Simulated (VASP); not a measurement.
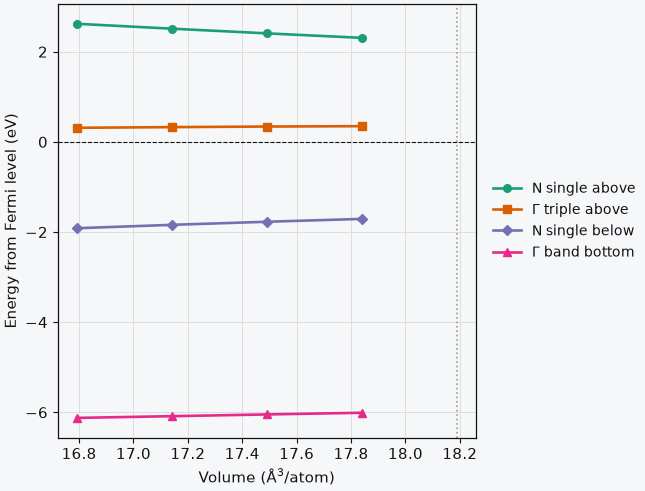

Levels at named k points against volume, from the Fermi level of each run. Each is named by its point, its degeneracy (spin aside) and its side of the Fermi level at the middle volume, where it is the nearest level on that side; the band bottom is the lowest valence level above the core-like shells. One run is left out (dotted line).

System: bcc Nb, space group Im-3m, 1 atom in the primitive cell. The cell is scaled at fixed shape and fractional positions; at the middle volume, cubic a = 3.271 Å. Level of theory: PBEsol, VASP PAW PBE potentials, release 64 (Nb_sv), no spin polarisation, no spin-orbit coupling, 10×10×10 k mesh, 520 eV cutoff, Fermi-Dirac smearing of 0.05 eV; code VASP 6.6.1.

```csv
volume,N single above (eV),Γ triple above (eV),N single below (eV),Γ band bottom (eV)
16.79 Å³/atom,2.62,0.31,−1.92,−6.12
17.14 Å³/atom,2.51,0.33,−1.84,−6.09
17.49 Å³/atom,2.41,0.34,−1.77,−6.05
17.84 Å³/atom,2.31,0.35,−1.71,−6.01
```

**Estimate the levels at 18.19 Å³/atom.**

Fits against the logarithm of the volume give +2.21 eV for N single above, +0.36 eV for Γ triple above, −1.64 eV for N single below and −5.97 eV for Γ band bottom. The run gives +2.21, +0.35, −1.65 and −5.97 eV; the largest miss is 0.01 eV.

**How does the occupied bandwidth scale with volume?**

The Fermi level lies 6.12 eV above the band bottom at the smallest volume and 5.97 eV at the largest, a power law of about V^−0.31.

The PAW data sets were made with another functional. The k mesh is thin for a metal, so its Fermi level is uncertain. The Fermi level is that of this mesh and smearing. The pressure runs from 7 to −6 GPa along the series.

Time and hardware: 5 timed runs behind this (PBEsol equation of state) needed 8.2 to 10 s of wall time each (median 9.1 s), on one MPI rank of Intel Xeon Platinum 8259CL (Skylake/Cascade Lake). Launch command: `mpirun -np 1 vasp_std > vasp.out`. The hosts were shared with other jobs, which can slow a run.
